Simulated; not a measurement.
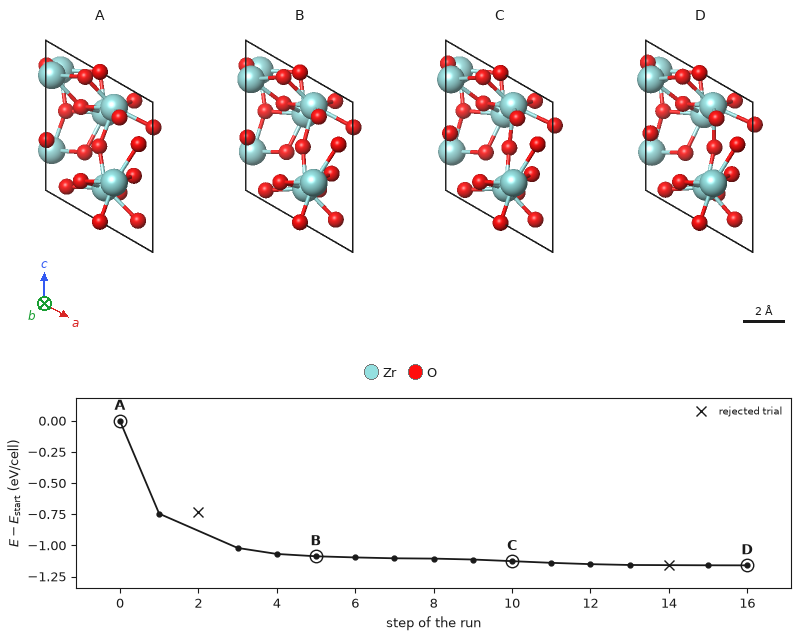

Frames of a relaxation of a defect cell of composition Zr₇O₁₆, marked on the history of the run. Style: ball-and-stick. Shown: the cell of the calculation (origin shifted), along the b axis.

Atoms near the defect were shaken at random by about 0.03 Å in each direction, so part of the fall in energy undoes that.

The calculation used an electronic-structure code, DFT PBEsol, scalar-relativistic, plane waves, PAW. Set-up: plane-wave cutoff 420 eV; k-point mesh 2 × 2 × 2; occupations gaussian; smearing width 0.02 eV; mesh shifted by (0.5, 0.5, 0.5); collinear spin; atoms relaxed in a fixed cell; force threshold 0.03 eV/Å; at most 40 steps.

> What happens along the run?

An O atom moves most: 0.79 Å along [3 2 1]. Largest moves by element: O 0.79 Å, Zr 0.21 Å. The cell doesn't change. Near-neighbour distances that change, for instance: Zr–Zr 3.414 → 3.614 Å, O–Zr 2.269 → 2.075 Å, O–Zr 2.268 → 2.099 Å, O–Zr 2.152 → 2.310 Å. Among the angles between lasting bonds that change: Zr–O–Zr 131.3° → 139.2°, Zr–O–Zr 99.3° → 107.1°, Zr–O–Zr 105.9° → 99.4°. After 14 accepted moves (16 points after the start) the energy has fallen by 1.160 eV per cell of the calculation. Largest force component: 1.3 eV/Å at the start, 0.02 eV/Å at the end. The line search rejected the trial steps at points 2, 14 of the run, counted from 0. From step 0 to 5: an O atom moves most (0.27 Å), energy −1.087 eV per cell of the calculation. From step 5 to 10: an O atom moves most (0.38 Å), energy −39.1 meV per cell of the calculation. From step 10 to 16: an O atom moves most (0.30 Å), energy −33.7 meV per cell of the calculation.

```json
{"step": "0", "E − E(0), meV/atom": "0.00", "largest force component, eV/Å": "1.2793", "note": ""}
{"step": "1", "E − E(0), meV/atom": "-32.40", "largest force component, eV/Å": "0.9799", "note": ""}
{"step": "2", "E − E(0), meV/atom": "-31.69", "largest force component, eV/Å": "1.6589", "note": "rejected"}
{"step": "3", "E − E(0), meV/atom": "-44.35", "largest force component, eV/Å": "0.5027", "note": ""}
{"step": "4", "E − E(0), meV/atom": "-46.45", "largest force component, eV/Å": "0.2622", "note": ""}
{"step": "5", "E − E(0), meV/atom": "-47.26", "largest force component, eV/Å": "0.1028", "note": ""}
{"step": "6", "E − E(0), meV/atom": "-47.66", "largest force component, eV/Å": "0.1402", "note": ""}
{"step": "7", "E − E(0), meV/atom": "-47.97", "largest force component, eV/Å": "0.0575", "note": ""}
{"step": "8", "E − E(0), meV/atom": "-48.07", "largest force component, eV/Å": "0.1190", "note": ""}
{"step": "9", "E − E(0), meV/atom": "-48.39", "largest force component, eV/Å": "0.0753", "note": ""}
{"step": "10", "E − E(0), meV/atom": "-48.96", "largest force component, eV/Å": "0.1362", "note": ""}
{"step": "11", "E − E(0), meV/atom": "-49.55", "largest force component, eV/Å": "0.2200", "note": ""}
{"step": "12", "E − E(0), meV/atom": "-50.00", "largest force component, eV/Å": "0.1598", "note": ""}
{"step": "13", "E − E(0), meV/atom": "-50.30", "largest force component, eV/Å": "0.0702", "note": ""}
{"step": "14", "E − E(0), meV/atom": "-50.27", "largest force component, eV/Å": "0.1247", "note": "rejected"}
{"step": "15", "E − E(0), meV/atom": "-50.40", "largest force component, eV/Å": "0.0379", "note": ""}
{"step": "16", "E − E(0), meV/atom": "-50.43", "largest force component, eV/Å": "0.0205", "note": ""}
```

Limits of the set-up: the k-point mesh may be coarse for a cell with partly filled bands; the periodic images lie only 6.7 Å apart, so the values are limited by the cell's size.

Cost: the PBEsol relaxation behind this (23 atoms in its input) took 2.7 min of wall time on 8 threads of Arm Neoverse V1, with a peak memory of 1.4 GiB. The command was `dft run input.yaml --threads 8 --pin off --max-ram 16384MiB --backend cpu --events-out ev --progress --plain --runs-dir out`. The host was shared, and the program was a development build.
